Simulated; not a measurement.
# ZrOs (Pm-3m): a series of runs

Aim: see how the results for ZrOs move with the level of theory and the settings. Levels: PBEsol, PBEsol+D3(BJ), PBEsol+D3(BJ)-ATM, PBEsol+D4. Tasks: relaxation of cell and atoms.

Everything below comes from runs of the program. Logs are shortened: lines on timing, memory, paths and dates and some standing lists are left out, and cuts for length are marked.

## 1. Starting point

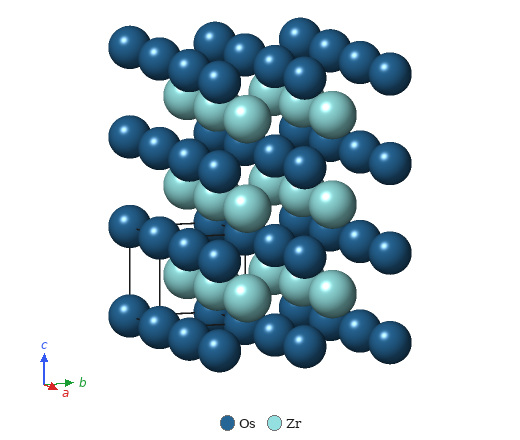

The structure, seen slightly off an axis (osmium blue, zirconium light teal).

## 2. Relaxation of cell and atoms, PBEsol

input.yaml reads:

```yaml
crystal:
  lattice:
    - [3.263, 0.0, 0.0]
    - [0.0, 3.263, 0.0]
    - [0.0, 0.0, 3.263]
  atoms:
    - { symbol: Os, position: [0.0, 0.0, 0.0] }
    - { symbol: Zr, position: [0.5, 0.5, 0.5] }
hamiltonian:
  xc: pbesol
  pseudopotentials: { kind: paw }
kpoints:
  mp_grid: { grid: [8, 8, 8] }
scf:
  occupations: { method: fermi_dirac, width: 0.05 }
output:
  forces: true
  stress: true
  eigenvalues: true
relax:
  f_tol: 0.01
  max_steps: 40
  cell: { stress_tol: 0.05 }
```

Potentials or basis: built-in PAW.

Launch:

```
$ dft run input.yaml --threads 2 --pin off --max-ram 5632MiB --backend cpu --events-out ev --progress --plain --runs-dir out
```

Log:

```text
Warning: RAYON_NUM_THREADS=2 ignored (pool sized by the plan → 2); use --threads N
Engine: dft, aarch64-unknown-linux-gnu
Pseudopotentials: kind: paw
Pseudopotential: Os, paw, valence charge 16, recommended cutoff 420 eV (normal), Os.paw
Pseudopotential: Zr, paw, valence charge 12, recommended cutoff 420 eV (normal), Zr.paw
Functional definition: PBEsol
  exchange = pbesol_x
  correlation = pbesol_c
Crystal: 2 atoms, lattice volume = 34.742 Å³
Basis set: ecut = 420 eV, 691 PW (Γ), exchange–correlation on 48×48×48 points (8 copies of the dense FFT grid, shifted against one another)
Bands: 18, of which v1, the nominal top of the filled ones, is band 14 counted from 1 (13 counted from 0)
Symmetry: 48 space group operations
Space group: Pm-3m (ITA 221), of the structure as read, at distance tolerance 3.3e-5 Å
k-points: 35 of 512
Non-local potential: Os, projectors of the file, l = 0: 3, l = 1: 2, l = 2: 2, l = 3: 1
Non-local potential: Zr, projectors of the file, l = 0: 3, l = 1: 2, l = 2: 2, l = 3: 2
PAW form: soft (Blöchl's): semilocal exchange-correlation on the pseudo side does not see the compensation charge
PAW frozen core: Os, regenerated for the run's functional, and the local potential with it (the file was generated under x = pbe(κ = 0.804, μ = 0.2195149727645171), c = pbe(β = 0.06672455060314922))
PAW frozen core: Zr, regenerated for the run's functional, and the local potential with it (the file was generated under x = pbe(κ = 0.804, μ = 0.2195149727645171), c = pbe(β = 0.06672455060314922))
PAW one-centre angular grid: Os, 590 points (default); XC on 64 Gauss nodes
PAW one-centre angular grid: Zr, 590 points (default); XC on 64 Gauss nodes
Initial density: superposition of atomic densities (neutral atoms: chi_scale 0, normalization atom), corrected by the library's trained network
Initial wavefunctions: pseudopotential atomic-orbital guess
Functional: x = pbesol(κ = 0.804, μ = 0.12345679012345678), c = pbesol(β = 0.046)
SCF iter   1: F=—  HF=-15380.731282 eV  |F-HF|=—  |Δ(HF+E_count)|=         —  Δρ=2.67e-3  dr2=1.63e-3  ethr=1.77e-3  ⟨swp⟩=4.0  Hψ=2555  notcnv=0
preconditioner: auto → none  [metal: Δε(μ)=0.100 eV  Ē_g=5.224 eV  σ=0.050 eV  W_gap=0.39  n_scr=6 (ndim 8)  ℏωp=21.8 eV  f_vac=0.000  D(μ)=0.72/eV (n_scr^D=6)  sad-step TF]
SCF iter   2: F=—  HF=-15380.731909 eV  |F-HF|=—  |Δ(HF+E_count)|=   6.27e-4  Δρ=1.63e-3  dr2=7.74e-4  ethr=5.84e-6  ⟨swp⟩=2.1  Hψ=1110  notcnv=0
SCF iter   3: F=—  HF=-15380.731886 eV  |F-HF|=—  |Δ(HF+E_count)|=   2.35e-5  Δρ=1.77e-4  dr2=4.97e-6  ethr=2.76e-6  ⟨swp⟩=2.0  Hψ=694  notcnv=0
SCF iter   4: F=—  HF=-15380.731878 eV  |F-HF|=—  |Δ(HF+E_count)|=   8.19e-6  Δρ=4.33e-5  dr2=2.43e-7  ethr=1.78e-8  ⟨swp⟩=2.0  Hψ=1084  notcnv=0
iter 5 did not close the SCF: its close was put off for the readings that it lacked (scf_convergence_deferred on its scf_iter line)
SCF iter   5: F=-15380.731877 eV  HF=-15380.731877 eV  |F-HF|=1.20e-8  |Δ(HF+E_count)|=   3.39e-8  Δρ=1.49e-5  dr2=3.17e-8  ethr=8.69e-10  ⟨swp⟩=2.3  Hψ=913  notcnv=0
SCF iter   6: F=-15380.731877 eV  HF=-15380.731877 eV  |F-HF|=1.06e-9  |Δ(HF+E_count)|=   1.66e-9  Δρ=3.17e-6  dr2=1.97e-9  ethr=1.13e-10  ⟨swp⟩=2.1  Hψ=1908  notcnv=0
SCF 1 converged in 6 iterations: F = -15380.731877 eV  dr2 = 1.97e-9
relax step   1: F+E_penalty+E_count = -15380.73187747 eV  Δ(F+E_penalty+E_count) = +0.000e0 eV  max|allowed force component| = 1.893e-29 eV/Å  Δτ_max = 0.0000 Å  P = -3.478 GPa  Ω = 34.742 Å³  (6 SCF iters, dr2 threshold 1.00e-7 eV, accepted)
Crystal: 2 atoms, lattice volume = 32.550 Å³
Basis set: ecut = 420 eV, 619 PW (Γ), exchange–correlation on 48×48×48 points (8 copies of the dense FFT grid, shifted against one another)
Initial density: handed on by an earlier stage of this run
Initial wavefunctions: those handed on with the density
iter 1 solved again at ethr=1.21e-4 eV; its pass at ethr=3.10e-3 eV (dr2=3.38e-2 eV) is discarded
SCF iter   1: F=—  HF=-15380.686522 eV  |F-HF|=—  |Δ(HF+E_count)|=         —  Δρ=7.32e-3  dr2=3.39e-2  ethr=1.21e-4  ⟨swp⟩=1.0  Hψ=3585  notcnv=0
preconditioner: auto → none  [insulator: Δε(μ)=0.128 eV  Ē_g=13.373 eV  σ=0.050 eV  W_gap=0.51  n_scr=6 (ndim 8)  ℏωp=27.6 eV  f_vac=0.000  D(μ)=0.79/eV (n_scr^D=6)  ε∞_Penn≈5.3]
SCF iter   2: F=—  HF=-15380.681802 eV  |F-HF|=—  |Δ(HF+E_count)|=   4.72e-3  Δρ=2.62e-3  dr2=3.98e-3  ethr=1.21e-4  ⟨swp⟩=1.7  Hψ=656  notcnv=0
SCF iter   3: F=—  HF=-15380.681153 eV  |F-HF|=—  |Δ(HF+E_count)|=   6.48e-4  Δρ=3.79e-4  dr2=3.75e-5  ethr=1.42e-5  ⟨swp⟩=2.0  Hψ=699  notcnv=0
SCF iter   4: F=—  HF=-15380.681154 eV  |F-HF|=—  |Δ(HF+E_count)|=   6.36e-7  Δρ=5.52e-5  dr2=4.36e-7  ethr=1.34e-7  ⟨swp⟩=2.0  Hψ=744  notcnv=0
iter 5 did not close the SCF: its close was put off for the readings that it lacked (scf_convergence_deferred on its scf_iter line)
SCF iter   5: F=-15380.681154 eV  HF=-15380.681154 eV  |F-HF|=7.21e-9  |Δ(HF+E_count)|=   1.25e-7  Δρ=8.75e-6  dr2=1.54e-8  ethr=1.56e-9  ⟨swp⟩=2.3  Hψ=1027  notcnv=0
SCF iter   6: F=-15380.681154 eV  HF=-15380.681154 eV  |F-HF|=1.18e-10  |Δ(HF+E_count)|=  1.33e-10  Δρ=8.48e-7  dr2=1.94e-10  ethr=5.51e-11  ⟨swp⟩=2.0  Hψ=1932  notcnv=0
SCF 2 converged in 6 iterations: F = -15380.681154 eV  dr2 = 1.94e-10
relax step   2: F+E_penalty+E_count = -15380.68115417 eV  Δ(F+E_penalty+E_count) = +5.072e-2 eV  max|allowed force component| = 8.415e-30 eV/Å  Δτ_max = 0.0000 Å  P = +11.770 GPa  Ω = 32.550 Å³  energy of the carried Pulay correction = +6.733e-4 eV  (6 SCF iters, dr2 threshold 2.00e-7 eV, rejected (line search))
Crystal: 2 atoms, lattice volume = 34.216 Å³
iter 1 solved again at ethr=8.28e-5 eV; its pass at ethr=3.10e-3 eV (dr2=2.32e-2 eV) is discarded
SCF iter   1: F=—  HF=-15380.741726 eV  |F-HF|=—  |Δ(HF+E_count)|=         —  Δρ=5.80e-3  dr2=2.32e-2  ethr=8.28e-5  ⟨swp⟩=1.0  Hψ=3525  notcnv=0
preconditioner: auto → none  [metal: Δε(μ)=0.153 eV  Ē_g=5.337 eV  σ=0.050 eV  W_gap=0.49  n_scr=6 (ndim 8)  ℏωp=22.0 eV  f_vac=0.000  D(μ)=0.82/eV (n_scr^D=6)]
SCF iter   2: F=—  HF=-15380.738572 eV  |F-HF|=—  |Δ(HF+E_count)|=   3.15e-3  Δρ=2.04e-3  dr2=2.64e-3  ethr=8.28e-5  ⟨swp⟩=1.7  Hψ=658  notcnv=0
SCF iter   3: F=—  HF=-15380.738165 eV  |F-HF|=—  |Δ(HF+E_count)|=   4.07e-4  Δρ=2.88e-4  dr2=1.90e-5  ethr=9.43e-6  ⟨swp⟩=2.0  Hψ=713  notcnv=0
SCF iter   4: F=—  HF=-15380.738177 eV  |F-HF|=—  |Δ(HF+E_count)|=   1.14e-5  Δρ=4.93e-5  dr2=3.70e-7  ethr=6.79e-8  ⟨swp⟩=2.1  Hψ=756  notcnv=0
SCF iter   5: F=—  HF=-15380.738168 eV  |F-HF|=—  |Δ(HF+E_count)|=   8.20e-6  Δρ=6.60e-6  dr2=6.76e-9  ethr=1.32e-9  ⟨swp⟩=2.4  Hψ=1031  notcnv=0
SCF iter   6: F=—  HF=-15380.738168 eV  |F-HF|=—  |Δ(HF+E_count)|=  6.60e-10  Δρ=6.51e-7  dr2=6.59e-11  ethr=2.42e-11  ⟨swp⟩=2.2  Hψ=1005  notcnv=0
SCF iter   7: F=-15380.738168 eV  HF=-15380.738168 eV  |F-HF|=0.00e0  |Δ(HF+E_count)|=  9.09e-12  Δρ=6.79e-8  dr2=8.40e-13  ethr=1.00e-12  ⟨swp⟩=5.0  Hψ=2425  notcnv=0
SCF 3 converged in 7 iterations: F = -15380.738168 eV  dr2 = 8.40e-13
relax step   3: F+E_penalty+E_count = -15380.73816844 eV  Δ(F+E_penalty+E_count) = -6.291e-3 eV  max|allowed force component| = 1.216e-30 eV/Å  Δτ_max = 0.0000 Å  P = -0.225 GPa  Ω = 34.216 Å³  energy of the carried Pulay correction = +1.575e-4 eV  (7 SCF iters, accepted)
Crystal: 2 atoms, lattice volume = 34.180 Å³
iter 1 solved again at ethr=3.38e-8 eV; its pass at ethr=3.10e-3 eV (dr2=9.45e-6 eV) is discarded
SCF iter   1: F=—  HF=-15380.738204 eV  |F-HF|=—  |Δ(HF+E_count)|=         —  Δρ=1.24e-4  dr2=1.05e-5  ethr=3.38e-8  ⟨swp⟩=2.6  Hψ=3349  notcnv=0
preconditioner: auto → none  [insulator: Δε(μ)=0.153 eV  Ē_g=5.315 eV  σ=0.050 eV  W_gap=0.51  n_scr=6 (ndim 8)  ℏωp=22.0 eV  f_vac=0.000  D(μ)=0.84/eV (n_scr^D=6)  ε∞_Penn≈18.1]
SCF iter   2: F=—  HF=-15380.738204 eV  |F-HF|=—  |Δ(HF+E_count)|=   2.64e-7  Δρ=4.32e-5  dr2=1.17e-6  ethr=3.38e-8  ⟨swp⟩=1.8  Hψ=662  notcnv=0
iter 3 did not close the SCF: its close was put off for the readings that it lacked (scf_convergence_deferred on its scf_iter line)
SCF iter   3: F=-15380.738204 eV  HF=-15380.738204 eV  |F-HF|=6.37e-9  |Δ(HF+E_count)|=   1.83e-7  Δρ=6.37e-6  dr2=1.10e-8  ethr=4.19e-9  ⟨swp⟩=2.0  Hψ=707  notcnv=0
iter 4 did not close the SCF: its close was put off for the readings that it lacked (scf_convergence_deferred on its scf_iter line)
SCF iter   4: F=-15380.738204 eV  HF=-15380.738204 eV  |F-HF|=1.09e-11  |Δ(HF+E_count)|=  6.91e-10  Δρ=1.07e-6  dr2=1.83e-10  ethr=3.92e-11  ⟨swp⟩=2.1  Hψ=824  notcnv=0
iter 5 did not close the SCF: its close was put off for the readings that it lacked (scf_convergence_deferred on its scf_iter line)
SCF iter   5: F=-15380.738204 eV  HF=-15380.738204 eV  |F-HF|=7.28e-12  |Δ(HF+E_count)|=  4.00e-11  Δρ=1.59e-7  dr2=5.96e-12  ethr=1.00e-12  ⟨swp⟩=2.3  Hψ=977  notcnv=0
SCF iter   6: F=-15380.738204 eV  HF=-15380.738204 eV  |F-HF|=3.64e-12  |Δ(HF+E_count)|=    0.00e0  Δρ=1.62e-8  dr2=5.40e-14  ethr=1.00e-12  ⟨swp⟩=1.0  Hψ=1400  notcnv=0
SCF 4 converged in 6 iterations: F = -15380.738204 eV  dr2 = 5.40e-14
relax step   4: F+E_penalty+E_count = -15380.73820398 eV  Δ(F+E_penalty+E_count) = -3.555e-5 eV  max|allowed force component| = 7.494e-30 eV/Å  Δτ_max = 0.0000 Å  P = +0.004 GPa  Ω = 34.180 Å³  energy of the carried Pulay correction = +1.684e-4 eV  (6 SCF iters, dr2 threshold 1.27e-7 eV, accepted)
Initial wavefunctions: pseudopotential atomic-orbital guess (no wavefunctions were taken with the density)
iter 1 solved again at ethr=1.94e-9 eV; its pass at ethr=3.10e-3 eV (dr2=5.42e-7 eV) is discarded
SCF iter   1: F=—  HF=-15380.738027 eV  |F-HF|=—  |Δ(HF+E_count)|=         —  Δρ=3.21e-5  dr2=4.95e-8  ethr=1.94e-9  ⟨swp⟩=3.8  Hψ=4648  notcnv=0
preconditioner: auto → none  [insulator: Δε(μ)=0.153 eV  Ē_g=5.316 eV  σ=0.050 eV  W_gap=0.51  n_scr=6 (ndim 8)  ℏωp=22.0 eV  f_vac=0.000  D(μ)=0.84/eV (n_scr^D=6)  ε∞_Penn≈18.1]
SCF iter   2: F=—  HF=-15380.738028 eV  |F-HF|=—  |Δ(HF+E_count)|=   1.15e-6  Δρ=1.53e-5  dr2=9.99e-9  ethr=1.77e-10  ⟨swp⟩=2.4  Hψ=854  notcnv=0
SCF iter   3: F=—  HF=-15380.738028 eV  |F-HF|=—  |Δ(HF+E_count)|=   3.22e-9  Δρ=1.14e-6  dr2=2.26e-10  ethr=3.57e-11  ⟨swp⟩=3.0  Hψ=1084  notcnv=0
iter 4 did not close the SCF: its close was put off for the readings that it lacked (scf_convergence_deferred on its scf_iter line)
SCF iter   4: F=-15380.738028 eV  HF=-15380.738028 eV  |F-HF|=1.09e-11  |Δ(HF+E_count)|=  2.73e-11  Δρ=2.99e-7  dr2=1.24e-11  ethr=1.00e-12  ⟨swp⟩=2.9  Hψ=1126  notcnv=0
iter 5 did not close the SCF: its close was put off for the readings that it lacked (scf_convergence_deferred on its scf_iter line)
SCF iter   5: F=-15380.738028 eV  HF=-15380.738028 eV  |F-HF|=1.09e-11  |Δ(HF+E_count)|=  5.46e-12  Δρ=1.46e-8  dr2=5.91e-14  ethr=1.00e-12  ⟨swp⟩=1.0  Hψ=630  notcnv=0
iter 6 did not close the SCF: its close was put off for the readings that it lacked (scf_convergence_deferred on its scf_iter line)
SCF iter   6: F=-15380.738028 eV  HF=-15380.738028 eV  |F-HF|=3.64e-12  |Δ(HF+E_count)|=  1.09e-11  Δρ=3.05e-9  dr2=3.02e-15  ethr=1.00e-12  ⟨swp⟩=1.0  Hψ=630  notcnv=0
iter 7 did not close the SCF: its close was put off for the readings that it lacked (scf_convergence_deferred on its scf_iter line)
SCF iter   7: F=-15380.738028 eV  HF=-15380.738028 eV  |F-HF|=3.64e-12  |Δ(HF+E_count)|=    0.00e0  Δρ=5.73e-10  dr2=1.16e-16  ethr=1.00e-12  ⟨swp⟩=1.0  Hψ=630  notcnv=0
SCF iter   8: F=-15380.738028 eV  HF=-15380.738028 eV  |F-HF|=7.28e-12  |Δ(HF+E_count)|=  1.82e-12  Δρ=6.32e-11  dr2=6.16e-19  ethr=1.00e-12  ⟨swp⟩=2.0  Hψ=1520  notcnv=0
SCF 5 converged in 8 iterations: F = -15380.738028 eV  dr2 = 6.16e-19
relax step   5: F+E_penalty+E_count = -15380.73802822 eV  Δ(F+E_penalty+E_count) = +1.758e-4 eV  max|allowed force component| = 3.353e-30 eV/Å  Δτ_max = 0.0000 Å  P = +0.007 GPa  Ω = 34.180 Å³  stress off target by 6.65e-3 GPa  SCF on the basis re-selected at this cell (its energy is not comparable with the rows above)  (8 SCF iters)
basis re-selected at this cell: Δ(F+E_penalty+E_count) = +1.758e-4 eV, ΔP = +0.002 GPa vs the last step (what re-selecting the basis moved, of the pressure what is left beyond the Pulay correction that the steps carried, after the strain that the cell walked since its last selection, with what the two solves' SCF thresholds leave and, on support functions, any second-order correction that the steps lacked; it is no measure of the basis error at this ecutwfc). This SCF's stress stands 6.65e-3 GPa from its target on what of the cell is left free (relax.cell.stress_tol is 5.00e-2 GPa) and its largest allowed force component is 3.35e-30 eV/Å (relax.f_tol is 1.00e-2 eV/Å): within both
SCF converged after 8 iterations
Free energy (F): -15380.738028 eV
Harris-Foulkes:  -15380.738028 eV  (|F-HF|=7.28e-12)
Internal energy: -15380.731747 eV  (E = F + TS)
E sigma→0 (E₀):  -15380.734888 eV
Entropy (-TS):   -0.006281 eV (-3.141 meV/atom)
Fermi energy:    20.185403 eV
--- Per-component energies (eV) ---
  E_band       = -176.276185
  E_kinetic    = 899.627940
  E_local      = -1521.003933  (includes V_loc(G=0)·N_el)
  E_nonlocal   = 81.897257
  E_hartree    = 566.443183
  E_xc         = -427.180415
  E_vxc        = -476.038010  (∫ρ·V_xc dr)
  E_paw        = -11779.916202  (= ΣΔE_a)
  E_vpaw       = -293.645758  (= ΣTr[D̂ρ^β])
  E_aug_tail   = -0.000047  (compensation charges beyond the density's cutoff)
  E_ewald      = -3201.013184
  E_core_change = 0.413653  (= ΣΔE_core)
  E_smearing   = -0.006281  (= −TS)
  E_closure    = -0.000000  (closes the sum)
  Σ components = -15380.738028   (vs F -15380.738028, Δ=0.00e0)
--- Forces (eV/Å), atoms counted from 1 ---
  atom   1  Os    -0.00000000     0.00000000     0.00000000
  atom   2  Zr     0.00000000    -0.00000000     0.00000000
  max |Σ_I F_I| component: 5.92e-30 eV/Å
--- Stress (GPa, compression-positive) ---
        0.006651       0.000000       0.000000
        0.000000       0.006651      -0.000000
        0.000000      -0.000000       0.006651
  P = ⅓ Tr σ = 0.0067 GPa (0.067 kbar)
--- Band table (eV; the first three rows and the last of 35) ---
  k-point 0: bands = ["-65.8590", "-28.4630", "-25.2573", "-25.2573", "-25.2573", "-6.3507", "-6.3507", "-6.3507", "12.0294", "14.7638", "14.7638", "18.4659", "18.4659", "18.4659", "22.2683", "22.2683", "25.4272", "25.4272"]
  k-point 1: bands = ["-65.8586", "-28.4607", "-25.2641", "-25.2559", "-25.2559", "-6.4374", "-6.3487", "-6.3487", "12.3775", "14.9247", "15.0409", "18.4269", "18.4269", "18.5727", "21.8192", "22.4157", "24.2291", "24.2291"]
  k-point 2: bands = ["-65.8578", "-28.4551", "-25.2803", "-25.2525", "-25.2525", "-6.6413", "-6.3439", "-6.3439", "13.3339", "15.3868", "15.7278", "18.3648", "18.3648", "18.8606", "20.7391", "22.5631", "22.6365", "22.6365"]
  k-point 34: bands = ["-65.8516", "-28.3321", "-25.3259", "-25.3259", "-25.3259", "-6.7837", "-6.7837", "-6.7837", "17.1713", "17.1713", "17.1713", "17.9096", "17.9096", "17.9096", "20.6906", "20.6906", "24.0648", "25.4915"]
--- Relaxed structure (4 steps of the walk, 3 accepted, 1 SCFs on fresh bases) ---
  F+E_penalty+E_count = -15380.73802822 eV   max|allowed force component| = 3.353e-30 eV/Å   (the final SCF, on the basis selected at the relaxed cell)
  cell:  # Å, volume = 34.1805 Å³
    - [3.2453329465144822, 6.419766481290786e-34, -6.419766481290787e-35]
    - [6.419766481290786e-34, 3.2453329465144822, 0.0]
    - [1.925929944387236e-34, 0.0, 3.2453329465144827]
  atoms:
    - { symbol: Os, position: [-3.37605486641618e-47, -2.0969284884572546e-48, -1.1183618605105356e-48] }
    - { symbol: Zr, position: [0.5, 0.5, 0.5] }
```

Wall time 3.5 s (2 threads of Arm Neoverse V2, shared host); peak memory 0.32 GiB.

What came out:

* Free energy: -15380.7380 eV
* Relaxed volume: 17.09 Å³/atom
* Relaxed cell: a = 3.245 Å, b = 3.245 Å, c = 3.245 Å, α = 90.00°, β = 90.00°, γ = 90.00°
* Space group after relaxing (to 0.05 Å): Pm-3m (No. 221)
* Energy gained by relaxing: 3.1 meV/atom
* Ionic steps: 4
* Pressure after relaxing: 0.0 GPa
* Band gap on the k mesh: none (metal or under the smearing width)

The path:
```csv
step,energy change (eV),largest force (eV/Å),volume (Å³)
1,0.0000,0.0000,34.74
2,-0.0063,0.0000,34.22
3,-0.0063,0.0000,34.18
4,-0.0062,0.0000,34.18
```

Final structure:
```cif
data_structure
_symmetry_space_group_name_H-M 'P 1'
_symmetry_Int_Tables_number 1
_cell_length_a 3.2453
_cell_length_b 3.2453
_cell_length_c 3.2453
_cell_angle_alpha 90.000
_cell_angle_beta 90.000
_cell_angle_gamma 90.000
_cell_volume 34.18
loop_
_atom_site_label
_atom_site_type_symbol
_atom_site_fract_x
_atom_site_fract_y
_atom_site_fract_z
_atom_site_occupancy
Os1 Os 0.00000 0.00000 0.00000 1
Zr1 Zr 0.50000 0.50000 0.50000 1
```

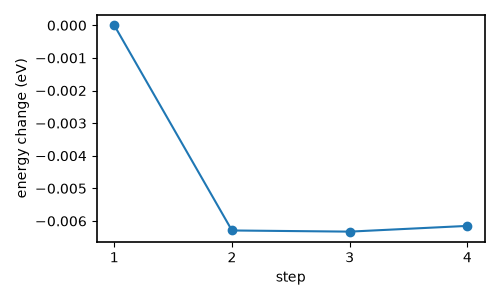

Energy along the run.

Caveat: the plane-wave basis is chosen anew once the cell has moved, so the energies of steps on either side of that aren't comparable; the PAW data sets come from PBE, with cores solved anew for the run's functional, which leaves a small shift of forces and pressure.

## 3. Relaxation of cell and atoms, PBEsol+D3(BJ)

Edit input.yaml of step 2 so:

```diff
@@ -11,2 +11,3 @@
   pseudopotentials: { kind: paw }
+  dispersion: d3bj
 kpoints:
```

Potentials or basis: built-in PAW.

Launch:

```
$ dft run input.yaml --threads 2 --pin off --max-ram 5632MiB --backend cpu --events-out ev --progress --plain --runs-dir out
```

It took 4.2 s on 2 threads of Arm Neoverse V2, shared host; peak memory 0.32 GiB.

Results (log left out):

- Free energy: -15382.0695 eV
- Relaxed volume: 16.61 Å³/atom
- Relaxed cell: a = 3.215 Å, b = 3.215 Å, c = 3.215 Å, α = 90.00°, β = 90.00°, γ = 90.00°
- Space group after relaxing (to 0.05 Å): Pm-3m (No. 221)
- Energy gained by relaxing: 23.1 meV/atom
- Ionic steps: 5
- Pressure after relaxing: 0.0 GPa
- Band gap on the k mesh: none (metal or under the smearing width)

Step by step:
| step | energy change (eV) | largest force (eV/Å) | volume (Å³) |
| --- | --- | --- | --- |
| 1 | 0.0000 | 0.0000 | 34.74 |
| 2 | -0.0455 | 0.0000 | 33.46 |
| 3 | -0.0468 | 0.0000 | 33.23 |
| 4 | -0.0468 | 0.0000 | 33.23 |
| 5 | -0.0463 | 0.0000 | 33.23 |

Final structure:
```cif
data_structure
_symmetry_space_group_name_H-M 'P 1'
_symmetry_Int_Tables_number 1
_cell_length_a 3.2149
_cell_length_b 3.2149
_cell_length_c 3.2149
_cell_angle_alpha 90.000
_cell_angle_beta 90.000
_cell_angle_gamma 90.000
_cell_volume 33.23
loop_
_atom_site_label
_atom_site_type_symbol
_atom_site_fract_x
_atom_site_fract_y
_atom_site_fract_z
_atom_site_occupancy
Os1 Os 0.00000 0.00000 0.00000 1
Zr1 Zr 0.50000 0.50000 0.50000 1
```

Levels at points of the mesh, in eV from the Fermi level:
| k point | band 12 | band 13 | band 14 | band 15 | band 16 | band 17 |
| --- | --- | --- | --- | --- | --- | --- |
| (0.00, 0.00, 0.00) | -1.78 | -1.78 | -1.78 | 2.14 | 2.14 | 5.42 |
| (0.00, 0.00, -0.50) | -1.85 | -1.85 | -1.38 | -0.83 | 0.89 | 0.89 |
| (0.00, -0.50, -0.50) | -3.62 | 0.44 | 0.54 | 1.27 | 1.27 | 2.86 |
| (-0.50, -0.50, -0.50) | -2.36 | -2.36 | -2.36 | 0.54 | 0.54 | 4.06 |

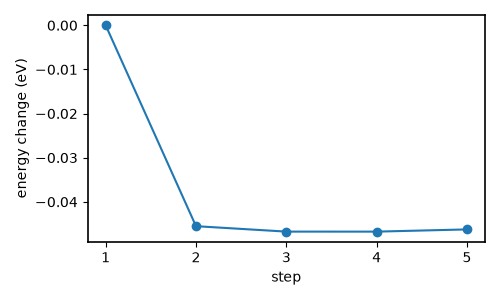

Energy along the run.

Caveat: the plane-wave basis is chosen anew once the cell has moved, so the energies of steps on either side of that aren't comparable; pairwise dispersion overbinds metals, which lowers pressure and volume; the PAW data sets come from PBE, with cores solved anew for the run's functional, which leaves a small shift of forces and pressure.

(Part 1 of 2 ends here.)
